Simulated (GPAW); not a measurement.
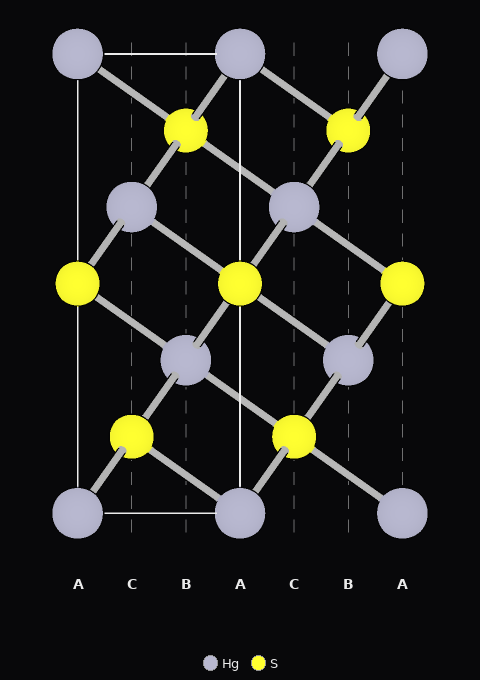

The picture looks along a close-packed row of the hexagonal mesh; [111] points upwards. The dashed lines mark the three columns A (0, 0), B (1/3, 2/3) and C (2/3, 1/3). The box is the hexagonal cell of the face-centred cubic lattice. The sequence starts with the first layer at or above the cell's origin.

The compound is HgS (space group Fm-3m, No. 225), taken as a cell listed in the Materials Project, as set up for an electronic-structure calculation.

Read off the stacking sequence over one period.

Hg(A) – S(C) – Hg(B) – S(A) – Hg(C) – S(B) (six layers in 9.67 Å).

How are the S layers alone stacked?

S layers alone: CAB, the cubic close-packed type.

Which positions between or in the S layers do the other atoms fill?

Hg: three octahedral sites, counted in one hexagonal cell.

Heights of the layers:

| layer | atoms (column) | height (Å) | to next (Å) |
| --- | --- | --- | --- |
| 1 | Hg(A) | 0.00 | 1.61 |
| 2 | S(C) | 1.61 | 1.61 |
| 3 | Hg(B) | 3.22 | 1.61 |
| 4 | S(A) | 4.83 | 1.61 |
| 5 | Hg(C) | 6.45 | 1.61 |
| 6 | S(B) | 8.06 | 1.61 |

Time and hardware: a run of the PBE single point behind this (2 atoms in its input) took 18 s (wall time) on one thread of Arm Neoverse V1. The host was shared with other jobs, which can slow a run.
